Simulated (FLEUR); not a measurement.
## Energy of Cu along an even scaling of the cell

System: Cu (P6₃/mmc, 2 atoms in the cell).
Method: Kohn-Sham DFT of a periodic cell, PBE, all-electron, no spin polarisation (FLEUR MaX-R8.1 (later development tree)).

The 7 runs differ only in the geometry, by an even scaling of the cell at fixed fractional positions. The structure derives from a Materials Project entry.

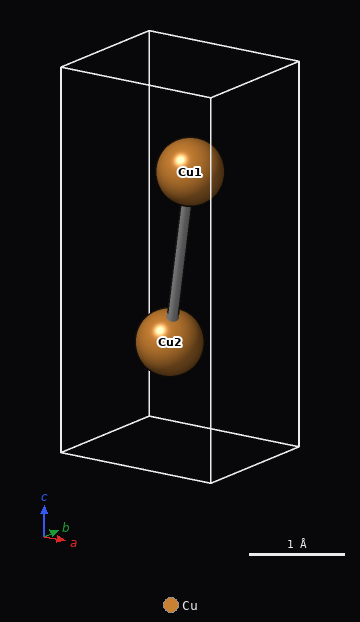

Figure 1. The structure of run 4 (ball-and-stick view of the cell of the calculation, seen slightly off an axis; atoms are numbered from 1 in the order of the input).

### Input of run 4
```
<?xml version="1.0" encoding="UTF-8" standalone="no"?>
<fleurInput fleurInputVersion="0.39">
   <comment>
      Cu                                                                                                  
   </comment>
   <calculationSetup>
      <cutoffs Kmax="4.58" Gmax="14.2" GmaxXC="14.2" numbands="0"/>
      <scfLoop itmax="60" minDistance="0.00001" maxIterBroyd="15" imix="Anderson" alpha="0.05" precondParam="0.0" spinf="2.0" sdNocoIR="T"/>
      <coreElectrons ctail="T" frcor="F" kcrel="0" coretail_lmax="0"/>
      <xcFunctional name="pbe" relativisticCorrections="F"/>
      <magnetism jspins="1"/>
      <soc l_soc="F" theta="0.0" phi="0.0" spav="F"/>
      <expertModes spex="0" secvar="F"/>
      <geometryOptimization l_f="T" forcealpha="1.0" forcemix="BFGS" epsdisp="0.0005" epsforce="0.0002"/>
      <ldaU l_linMix="F" mixParam="0.05" spinf="1.0"/>
   </calculationSetup>
   <cell>
      <bzIntegration valenceElectrons="38.0" mode="hist" fermiSmearingEnergy="0.00183747">
         <kPointListSelection listName="default-1"/>
         <!-- k-points included here -->
         <xi:include xmlns:xi="http://www.w3.org/2001/XInclude" href="kpts.xml"> </xi:include>
      </bzIntegration>
      <!-- symmetry operations included here -->
      <xi:include xmlns:xi="http://www.w3.org/2001/XInclude" href="sym.xml"> </xi:include>
      <bulkLattice scale="1.0">
         <bravaisMatrix>
            <row-1>    4.7887486791829188     0.0000000000000000     0.0000000000000000</row-1>
            <row-2>   -2.3943743395914594     4.1471780085260486     0.0000000000000000</row-2>
            <row-3>    0.0000000000000000     0.0000000000000000     7.7716328579723459</row-3>
         </bravaisMatrix>
      </bulkLattice>
   </cell>
   <atomSpecies>
      <species name="Copper (Cu)" element="Cu" atomicNumber="29">
         <mtSphere radius="2.14" gridPoints="731" logIncrement="0.017"/>
         <atomicCutoffs lmax="9" lnonsphr="7"/>
         <electronConfig flipSpins="F">
            <coreConfig>(1s1/2) (2s1/2) (2p1/2) (2p3/2)</coreConfig>
            <valenceConfig>(3s1/2) (3p1/2) (3p3/2) (4s1/2) (3d3/2) (3d5/2)</valenceConfig>
            <stateOccupation state="(4s1/2)" spinUp="0.500000" spinDown="0.500000"/>
         </electronConfig>
         <energyParameters s="4" p="4" d="3" f="4"/>
         <lo type="SCLO" l="0" n="3" eDeriv="0"/>
         <lo type="SCLO" l="1" n="3" eDeriv="0"/>
         <lo type="SCLO" l="1" n="3" eDeriv="1"/>
         <lo type="SCLO" l="2" n="3" eDeriv="2"/>
         <lo type="SCLO" l="3" n="4" eDeriv="2"/>
      </species>
   </atomSpecies>
   <atomGroups>
      <atomGroup species="Copper (Cu)">
         <relPos label="                   1">-1.000/3.000 1.000/3.000 -1.000/4.000</relPos>
         <relPos label="                   2">1.000/3.000 -1.000/3.000 1.000/4.000</relPos>
         <force calculate="T" relaxXYZ="TTT"/>
      </atomGroup>
   </atomGroups>
   <output dos="F" band="F" slice="F">
      <checks vchk="F" cdinf="F"/>
      <bandDOS minEnergy="-.5*Htr" maxEnergy="0.5*Htr" sigma="0.015" storeEVData="T"/>
      <vacuumDOS vacdos="F" integ="F" star="F" nstars="0" locx1="0.0" locy1="0.0" locx2="0.0" locy2="0.0" nstm="0" tworkf="0.0"/>
      <unfoldingBand unfoldBand="F" supercellX="1" supercellY="1" supercellZ="1"/>
      <plotting iplot="0" polar="F">
         <plot TwoD="T" vec1="  1.0  0.0  0.0" vec2="  0.0  1.0  0.0" vec3="  0.0  0.0  1.0" zero="  0.0  0.0  0.0" file="plot"/>
      </plotting>
      <chargeDensitySlicing numkpt="0" minEigenval="0.0" maxEigenval="0.0" nnne="0" pallst="F"/>
      <specialOutput eonly="F"/>
      <moessbauerParams electricFieldGradient="T" isomerShift="T" coreHyperfine="T" valenceHyperfine="T"/>
      <magneticCircularDichroism mcd="F" energyLo="-10.0" energyUp="0.0"/>
   </output>
  <!-- We include the file relax.xml here to enable relaxations (see documentation) -->
  <xi:include xmlns:xi="http://www.w3.org/2001/XInclude" href="relax.xml"> <xi:fallback/> </xi:include>
</fleurInput>
```

Command:
```bash
inpgen -f crystal.txt -profile fastHighL; fleur_MPI
```

Lattice vectors (Å) and fractional positions of run 4:
```
   2.534097    0.000000    0.000000
  -1.267048    2.194592    0.000000
   0.000000    0.000000    4.112571
Cu  0.666667  0.333333  0.750000
Cu  0.333333  0.666667  0.250000
```

Run 2 has the same physical settings and fractional positions; its lattice vectors (Å) are:
```
   2.499848    0.000000    0.000000
  -1.249924    2.164932    0.000000
   0.000000    0.000000    4.056989
```

### Results, with one run withheld

| run | volume per atom (Å³) | free energy per atom, from the lowest run given (meV) |
| --- | --- | --- |
| 1 | 10.749 | 67.98 |
| 2 | 10.978 | ? |
| 3 | 11.207 | 24.49 |
| 4 | 11.436 | 11.52 |
| 5 | 11.664 | 3.55 |
| 6 | 11.893 | 0.00 |
| 7 | 12.122 | 0.47 |

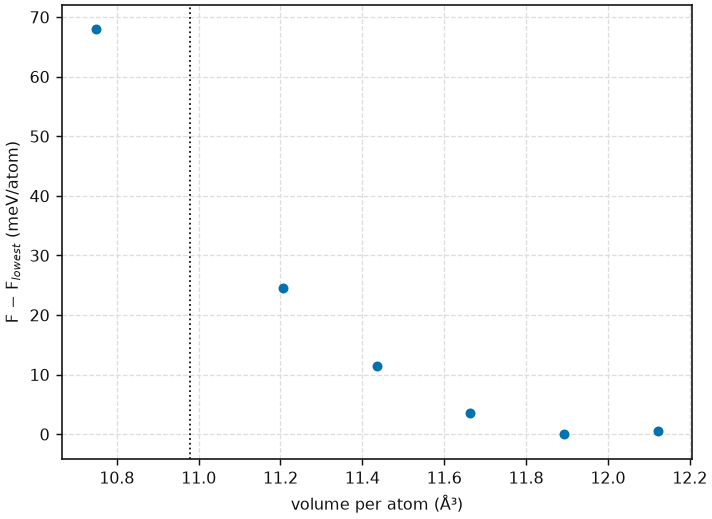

Figure 2. Free energy per atom of the runs given; the dotted line marks run 2.

Estimate the energy of run 2 from the others.

A cubic polynomial in V^(−2/3) (the Birch–Murnaghan form), fitted to the 6 runs given, misses them by at most 0.01 meV per atom. With x = V^(−2/3) − 0.19631 Å⁻², it reads F = 8.9138 + 3483.6 x + 3.3464e+05 x² + 7.6157e+05 x³ (meV per atom). At run 2 it gives 43.10 meV per atom, and the run itself gives 43.08. The fit has its minimum at 11.979 Å³ per atom, where V d²F/dV² gives 140 GPa. Cell shape and fractional positions are held, so this is the stiffness under even scaling; the relaxed bulk modulus wasn't computed.

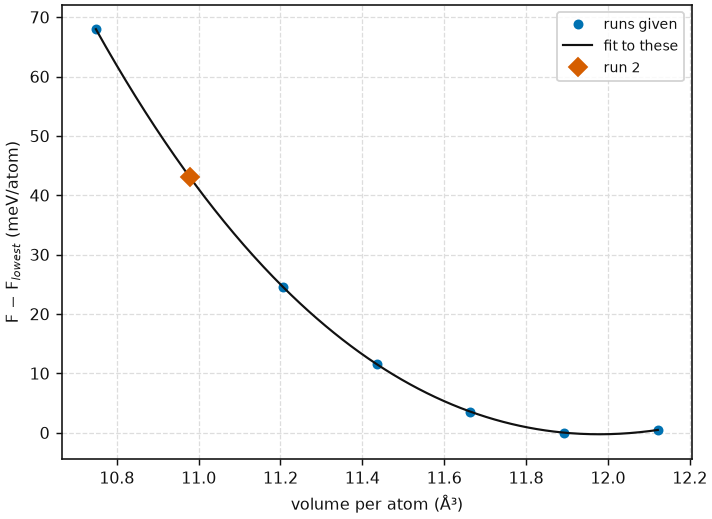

Figure 3. The fit and the withheld run.

### Output (run 2)
```
Welcome to FLEUR        (www.flapw.de)
      MaX-Release 8.1          (www.max-centre.eu)

 ========== k-point set info ==========
 Selected k-point list: default-1
 k-point list type: mesh
 12 x 12 x 7
 Number of k points: 76

 ------------Calculation Setup---------------------------
 Number of MPI-tasks      :            1
 Number of PE/node        :            1
 Number of OMP-threads    :            1
 Most efficient MPI parallelization for:
           1           2           4          19          38          76
 Additional eigenvalue parallelization possible
 Number of basis functions:          321
 Approximate size of matrices (H+S) per k-point:         0.002 GB
 --------------------------------------------------------

 Iteration:     1   Distance:      38.31520813 me/bohr^3

 Iteration:     2   Distance:      28.69484470 me/bohr^3

 Iteration:     3   Distance:       8.08084333 me/bohr^3

 Iteration:     4   Distance:       1.54615269 me/bohr^3

 Iteration:     5   Distance:       1.22799347 me/bohr^3

 Iteration:     6   Distance:       0.10901244 me/bohr^3

 Iteration:     7   Distance:       0.09684575 me/bohr^3

 Iteration:     8   Distance:       0.00830770 me/bohr^3

 Iteration:     9   Distance:       0.02054513 me/bohr^3

 Iteration:    10   Distance:       0.00034536 me/bohr^3

 Iteration:    11   Distance:       0.00033236 me/bohr^3

 Iteration:    12   Distance:       0.00003383 me/bohr^3

 Iteration:    13   Distance:       0.00000365 me/bohr^3

 ********************************************************************
 Run finished successfully
 Stop message:
   all done
 ********************************************************************
```

Wall times with 2 atoms in the input: PBE equation of state (6 runs), 29 to 35 s each; PBE single point, 55 s. They ran on one thread of Arm Neoverse V1. Each time covers all that its run computed. The hosts were shared with other jobs.
